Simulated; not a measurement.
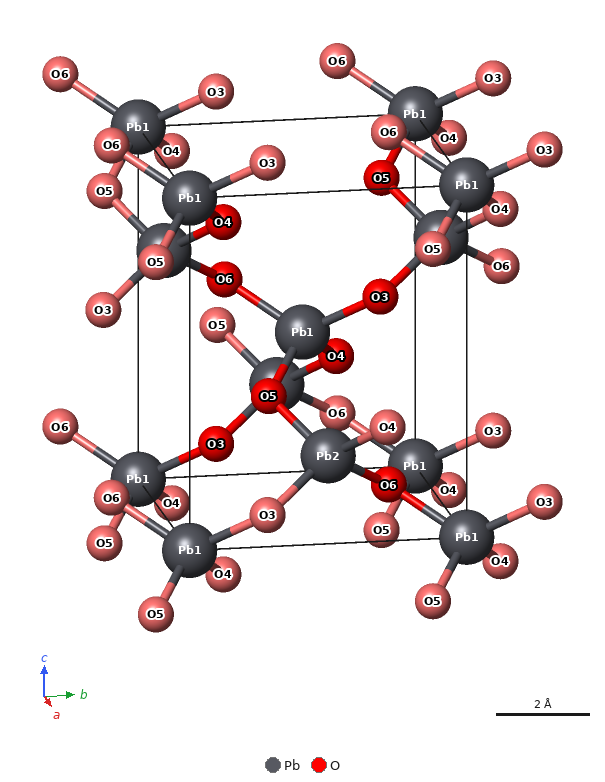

Figure 1. The structure of run 1 (ball-and-stick view of the cell 2 times as large as that of the calculation, set on its symmetry axes, seen slightly off an axis; neighbours outside the cell are drawn fainter; atoms are numbered from 1 in the order of the input). An atom can appear more than once, as a periodic image. Near neighbours in the periodic cell (some may lie outside the picture): Pb has 4 O at 2.09 Å; O has 2 Pb at 2.09 Å.

## From PbO2 to SiO2

System: PbO2 (I-42d, 6 atoms in the cell).
Method of run 1: DFT PBE, scalar-relativistic, plane waves, PAW, no spin polarisation.
System of run 2: SiO2 (I-42d, 6 atoms in the cell).

On run 1: The structure was made by swapping elements on the sites of another compound; it need not be a known phase. On run 2: The structure derives from a Materials Project entry. Text and figures count atoms from 1; the logs count them from 0 in places.

**The input, run 1**
```yaml
crystal:
  lattice:
    - [-3.0616146636, 3.0616146636, 3.9604441615]
    - [3.0616146636, -3.0616146636, 3.9604441615]
    - [3.0616146636, 3.0616146636, -3.9604441615]
  atoms:
    - { symbol: Pb, position: [0.0, 0.0, 0.0] }
    - { symbol: Pb, position: [0.75, 0.25, 0.5] }
    - { symbol: O, position: [0.375, 0.2930685066, 0.4180685066] }
    - { symbol: O, position: [1.0430685066, 0.625, 0.9180685066] }
    - { symbol: O, position: [0.7069314934, 0.125, 0.0819314934] }
    - { symbol: O, position: [0.875, -0.0430685066, 0.5819314934] }
basis:
  ecutwfc: 420
kpoints:
  mp_grid: { grid: [6, 6, 6] }
hamiltonian:
  xc: pbe
scf:
  occupations: { method: gaussian, width: 0.02 }
output:
  forces: true
  stress: true
  eigenvalues: true
  write_density: true
  write_potential: true
  elf: true
  volumetric_format: npy
relax:
  adjacent_minimum: "off"
  f_tol: 0.01
  max_steps: 60
  cell: { stress_tol: 0.1 }
```

Launched with:
```bash
dft run input.yaml --threads 2 --pin off --max-ram 5120MiB --backend cpu --events-out ev --progress --plain --runs-dir out
```

Hardware: 2 threads of Arm Neoverse V1, 24 GiB of memory available, shared host.

**Output, shortened to warnings, some set-up lines, iterations and results (run 1)**
```
Basis set: ecut = 420 eV, 2917 PW (Γ), exchange–correlation on 80×80×80 points (8 copies of the dense FFT grid, shifted against one another)
Symmetry: 8 space group operations
k-points: 30 of 216 (time reversal used)
Initial density: superposition of atomic densities (neutral atoms: chi_scale 0, normalization atom), corrected by the library's trained network
[...]
SCF iter   1: F=—  HF=-26075.850409 eV  |F-HF|=—  |Δ(HF+E_count)|=         —  Δρ=4.18e-3  dr2=1.90e-2  ethr=1.77e-3  ⟨swp⟩=7.6  Hψ=4825  notcnv=0  defer=2
SCF iter   2: F=—  HF=-26075.850134 eV  |F-HF|=—  |Δ(HF+E_count)|=   2.75e-4  Δρ=2.07e-3  dr2=3.31e-3  ethr=3.66e-5  ⟨swp⟩=3.0  Hψ=2056  notcnv=0  defer=54
SCF iter   3: F=—  HF=-26075.850124 eV  |F-HF|=—  |Δ(HF+E_count)|=   9.93e-6  Δρ=8.64e-4  dr2=7.55e-4  ethr=6.36e-6  ⟨swp⟩=2.0  Hψ=1347  notcnv=0  defer=54
SCF iter   4: F=—  HF=-26075.850489 eV  |F-HF|=—  |Δ(HF+E_count)|=   3.65e-4  Δρ=3.19e-4  dr2=1.60e-4  ethr=1.45e-6  ⟨swp⟩=2.6  Hψ=1249  notcnv=0  defer=54
SCF iter   5: F=—  HF=-26075.850562 eV  |F-HF|=—  |Δ(HF+E_count)|=   7.33e-5  Δρ=5.70e-5  dr2=1.01e-5  ethr=3.08e-7  ⟨swp⟩=2.0  Hψ=1317  notcnv=0  defer=54
[... 74 lines ...]
SCF iter   4: F=—  HF=-26075.860255 eV  |F-HF|=—  |Δ(HF+E_count)|=   6.59e-6  Δρ=1.83e-6  dr2=2.49e-9  ethr=2.40e-10  ⟨swp⟩=2.2  Hψ=1481  notcnv=0
SCF iter   5: F=—  HF=-26075.860255 eV  |F-HF|=—  |Δ(HF+E_count)|=   2.93e-9  Δρ=7.31e-7  dr2=6.39e-10  ethr=4.79e-12  ⟨swp⟩=2.8  Hψ=1782  notcnv=0
SCF iter   6: F=-26075.860255 eV  HF=-26075.860255 eV  |F-HF|=1.46e-11  |Δ(HF+E_count)|=  4.00e-11  Δρ=2.33e-7  dr2=7.03e-11  ethr=1.00e-12  ⟨swp⟩=8.2  Hψ=5286  notcnv=0
SCF 10 converged in 6 iterations: F = -26075.860255 eV  dr2 = 7.03e-11
relax step  10: F+E_penalty+E_count = -26075.86025458 eV  Δ(F+E_penalty+E_count) = +1.935e-3 eV  max|allowed force component| = 6.009e-5 eV/Å  Δτ_max = 0.0000 Å  P = -0.020 …
basis re-selected at this cell: Δ(F+E_penalty+E_count) = +1.935e-3 eV, ΔP = -0.022 GPa vs the last step (what re-selecting the basis moved, of the pressure what is left beyond the Pulay correction that the steps carried, after the strain that the cell walked since its last selection, with what the …
SCF converged after 6 iterations
Free energy (F): -26075.860255 eV
Harris-Foulkes:  -26075.860255 eV  (|F-HF|=1.46e-11)
Internal energy: -26075.860255 eV  (E = F + TS)
E sigma→0 (E₀):  -26075.860255 eV
Fermi energy:    1.801982 eV
--- Per-component energies (eV) ---
  E_band       = -407.383043
  E_kinetic    = 1270.871731
  E_local      = -5509.911661  (includes V_loc(G=0)·N_el)
  E_nonlocal   = 901.205965
  E_hartree    = 2199.380136
  E_xc         = -725.089890
  E_vxc        = -627.235081  (∫ρ·V_xc dr)
  E_paw        = -21461.320012  (= ΣΔE_a)
  E_vpaw       = -841.083657  (= ΣTr[D̂ρ^β])
  E_aug_tail   = 0.009556  (compensation charges beyond the density's cutoff)
  E_ewald      = -2751.006079
  E_smearing   = -0.000000  (= −TS)
  E_closure    = 0.000000  (closes the sum)
  Σ components = -26075.860255   (vs F -26075.860255, Δ=0.00e0)
--- Forces (eV/Å), atoms counted from 1 ---
  atom   1  Pb    -0.00000000    -0.00000000    -0.00000000
  atom   2  Pb    -0.00000000     0.00000000     0.00000000
  atom   3  O      0.00006009     0.00000000     0.00000000
  atom   4  O     -0.00000000     0.00006009     0.00000000
  atom   5  O     -0.00000000    -0.00006009     0.00000000
  atom   6  O     -0.00006009     0.00000000    -0.00000000
  max |Σ_I F_I| component: 2.95e-17 eV/Å
--- Stress (GPa, compression-positive) ---
        0.012532       0.000000       0.000000
        0.000000       0.012532       0.000000
        0.000000       0.000000      -0.084263
  P = ⅓ Tr σ = -0.0197 GPa (-0.197 kbar)
--- Relaxed structure (8 steps of the walk, 7 accepted, 2 SCFs on fresh bases) ---
  F+E_penalty+E_count = -26075.86025458 eV   max|allowed force component| = 6.009e-5 eV/Å   (the final SCF, on the basis selected at the relaxed cell)
  cell:  # Å, volume = 146.9157 Å³
    - [-3.1209147267541617, 3.1209147267541617, 3.7708941220815277]
    - [3.1209147267541617, -3.1209147267541617, 3.7708941220815277]
    - [3.1209147267541617, 3.1209147267541617, -3.7708941220815277]
  atoms:
[...]
```

For run 2 the input was changed thus:
```diff
-    - [-3.0616146636, 3.0616146636, 3.9604441615]
-    - [3.0616146636, -3.0616146636, 3.9604441615]
-    - [3.0616146636, 3.0616146636, -3.9604441615]
+    - [-2.4772904627, 2.4772904627, 3.6556712422]
+    - [2.4772904627, -2.4772904627, 3.6556712422]
+    - [2.4772904627, 2.4772904627, -3.6556712422]
-    - { symbol: Pb, position: [0.0, 0.0, 0.0] }
-    - { symbol: Pb, position: [0.75, 0.25, 0.5] }
-    - { symbol: O, position: [0.375, 0.2930685066, 0.4180685066] }
-    - { symbol: O, position: [1.0430685066, 0.625, 0.9180685066] }
-    - { symbol: O, position: [0.7069314934, 0.125, 0.0819314934] }
-    - { symbol: O, position: [0.875, -0.0430685066, 0.5819314934] }
+    - { symbol: Si, position: [0.0, 0.0, 0.0] }
+    - { symbol: Si, position: [0.75, 0.25, 0.5] }
+    - { symbol: O, position: [0.375, 0.22178613, 0.34678613] }
+    - { symbol: O, position: [0.97178613, 0.625, 0.84678613] }
+    - { symbol: O, position: [0.77821387, 0.125, 0.15321387] }
+    - { symbol: O, position: [0.875, 0.02821387, 0.65321387] }
-  f_tol: 0.01
-  max_steps: 60
-  cell: { stress_tol: 0.1 }
+  f_tol: 0.005
+  max_steps: 80
+  cell: { stress_tol: 0.05 }
```

What does this change do to the results?

The total energies belong to different systems, so their difference says nothing on which is more stable or more accurate. The gap on the mesh goes from 0.88 to 5.74 eV. The volume per atom goes from 24.49 to 15.52 Å³. The SCF takes 41 iterations over all geometry steps against 64. On the same kind of shared host run 2 took about 0.35 times as long.

**Output, shortened to warnings, some set-up lines, iterations and results (run 2)**
```
Basis set: ecut = 420 eV, 1769 PW (Γ), exchange–correlation on 72×72×72 points (8 copies of the dense FFT grid, shifted against one another)
Symmetry: 8 space group operations
k-points: 30 of 216 (time reversal used)
Initial density: superposition of atomic densities (neutral atoms: chi_scale 0, normalization atom), corrected by the library's trained network
[...]
SCF iter   1: F=—  HF=-3548.171434 eV  |F-HF|=—  |Δ(HF+E_count)|=         —  Δρ=9.25e-4  dr2=1.89e-4  ethr=1.77e-3  ⟨swp⟩=7.1  Hψ=3939  notcnv=0
SCF iter   2: F=—  HF=-3548.174040 eV  |F-HF|=—  |Δ(HF+E_count)|=   2.61e-3  Δρ=5.34e-4  dr2=8.80e-5  ethr=5.90e-7  ⟨swp⟩=3.0  Hψ=1765  notcnv=0  defer=50
SCF iter   3: F=—  HF=-3548.174481 eV  |F-HF|=—  |Δ(HF+E_count)|=   4.41e-4  Δρ=2.13e-4  dr2=1.51e-5  ethr=2.75e-7  ⟨swp⟩=2.0  Hψ=989  notcnv=0  defer=50
SCF iter   4: F=—  HF=-3548.174557 eV  |F-HF|=—  |Δ(HF+E_count)|=   7.62e-5  Δρ=6.65e-5  dr2=2.41e-6  ethr=4.72e-8  ⟨swp⟩=2.0  Hψ=1090  notcnv=0  defer=50
SCF iter   5: F=—  HF=-3548.174556 eV  |F-HF|=—  |Δ(HF+E_count)|=   6.13e-7  Δρ=2.54e-5  dr2=2.80e-7  ethr=7.55e-9  ⟨swp⟩=2.0  Hψ=970  notcnv=0  defer=50
[... 47 lines ...]
SCF iter   3: F=—  HF=-3548.209435 eV  |F-HF|=—  |Δ(HF+E_count)|=   1.19e-4  Δρ=1.75e-5  dr2=3.94e-8  ethr=6.26e-10  ⟨swp⟩=2.0  Hψ=1036  notcnv=0
SCF iter   4: F=—  HF=-3548.209448 eV  |F-HF|=—  |Δ(HF+E_count)|=   1.29e-5  Δρ=1.41e-6  dr2=4.01e-10  ethr=1.23e-10  ⟨swp⟩=2.0  Hψ=1103  notcnv=0
SCF iter   5: F=-3548.209448 eV  HF=-3548.209448 eV  |F-HF|=4.42e-10  |Δ(HF+E_count)|=   4.66e-8  Δρ=1.98e-7  dr2=1.72e-11  ethr=1.00e-12  ⟨swp⟩=7.9  Hψ=3557  notcnv=0
SCF 8 converged in 5 iterations: F = -3548.209448 eV  dr2 = 1.72e-11
relax step   8: F+E_penalty+E_count = -3548.20944844 eV  Δ(F+E_penalty+E_count) = -2.511e-3 eV  max|allowed force component| = 2.850e-3 eV/Å  Δτ_max = 0.0000 Å  P = +0.024 …
basis re-selected at this cell: Δ(F+E_penalty+E_count) = -2.511e-3 eV, ΔP = +0.022 GPa vs the last step (what re-selecting the basis moved, of the pressure what is left beyond the Pulay correction that the steps carried, after the strain that the cell walked since its last selection, with what the …
SCF converged after 5 iterations
Free energy (F): -3548.209448 eV
Harris-Foulkes:  -3548.209448 eV  (|F-HF|=4.42e-10)
Internal energy: -3548.209448 eV  (E = F + TS)
E sigma→0 (E₀):  -3548.209448 eV
Fermi energy:    3.400635 eV
--- Per-component energies (eV) ---
  E_band       = -195.915632
  E_kinetic    = 802.617978
  E_local      = -2380.294268  (includes V_loc(G=0)·N_el)
  E_nonlocal   = 239.672741
  E_hartree    = 884.051583
  E_xc         = -407.745480
  E_vxc        = -473.151619  (∫ρ·V_xc dr)
  E_paw        = -1662.199155  (= ΣΔE_a)
  E_vpaw       = -152.873848  (= ΣTr[D̂ρ^β])
  E_aug_tail   = 0.010370  (compensation charges beyond the density's cutoff)
  E_ewald      = -1024.323217
  E_smearing   = -0.000000  (= −TS)
  E_closure    = -0.000000  (closes the sum)
  Σ components = -3548.209448   (vs F -3548.209448, Δ=0.00e0)
--- Forces (eV/Å), atoms counted from 1 ---
  atom   1  Si     0.00000000     0.00000000    -0.00000000
  atom   2  Si    -0.00000000     0.00000000     0.00000000
  atom   3  O     -0.00284961    -0.00000000     0.00000000
  atom   4  O      0.00000000    -0.00284961     0.00000000
  atom   5  O      0.00000000     0.00284961    -0.00000000
  atom   6  O      0.00284961    -0.00000000     0.00000000
  max |Σ_I F_I| component: 1.18e-16 eV/Å
--- Stress (GPa, compression-positive) ---
        0.014470      -0.000000       0.000000
       -0.000000       0.014470      -0.000000
        0.000000      -0.000000       0.042341
  P = ⅓ Tr σ = 0.0238 GPa (0.238 kbar)
--- Relaxed structure (6 steps of the walk, 6 accepted, 2 SCFs on fresh bases) ---
  F+E_penalty+E_count = -3548.20944844 eV   max|allowed force component| = 2.850e-3 eV/Å   (the final SCF, on the basis selected at the relaxed cell)
  cell:  # Å, volume = 93.1186 Å³
    - [-2.513148678100947, 2.513148678100947, 3.685870330242939]
    - [2.513148678100947, -2.513148678100947, 3.685870330242939]
    - [2.513148678100947, 2.513148678100947, -3.685870330242939]
  atoms:
[...]
```

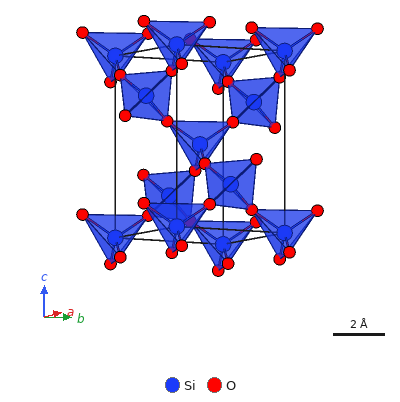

Figure 2. The input structure of run 2 (polyhedral view of the cell 2 times as large as that of the calculation, set on its symmetry axes, seen at an oblique angle; polyhedra are completed across the faces of the cell). An atom can appear more than once, as a periodic image.

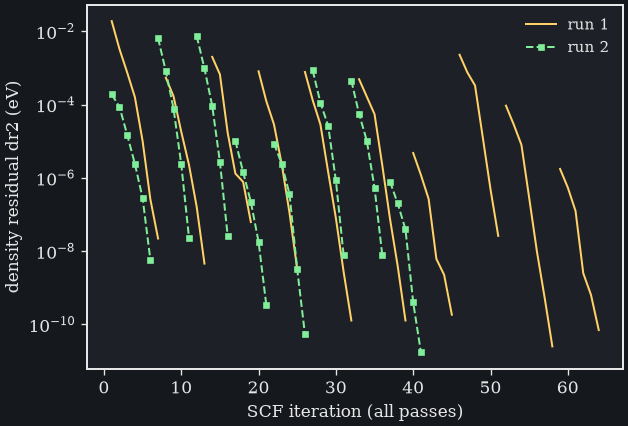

Figure 3. Convergence of the two runs: density residual dr2 against the SCF iteration. A break in a curve parts two SCF passes. Run 1 takes 64 iterations in all, and run 2 takes 41.

**The two runs side by side**

| quantity | run 1 | run 2 |
| --- | --- | --- |
| outcome | converged | converged |
| free energy per atom (eV) | −4345.9767 | −591.3682 |
| gap on the mesh (eV) | 0.88 | 5.74 |
| pressure (GPa) | −0.02 | 0.02 |
| volume per atom (Å³) | 24.49 | 15.52 |
| largest force (eV/Å) | 0.000 | 0.003 |
| SCF iterations | 64 | 41 |
| irreducible k-points | 30 | 30 |
| wall time (shared host) | 81 s | 28 s |

For run 1: Spin–orbit coupling is left out, which matters for Pb.
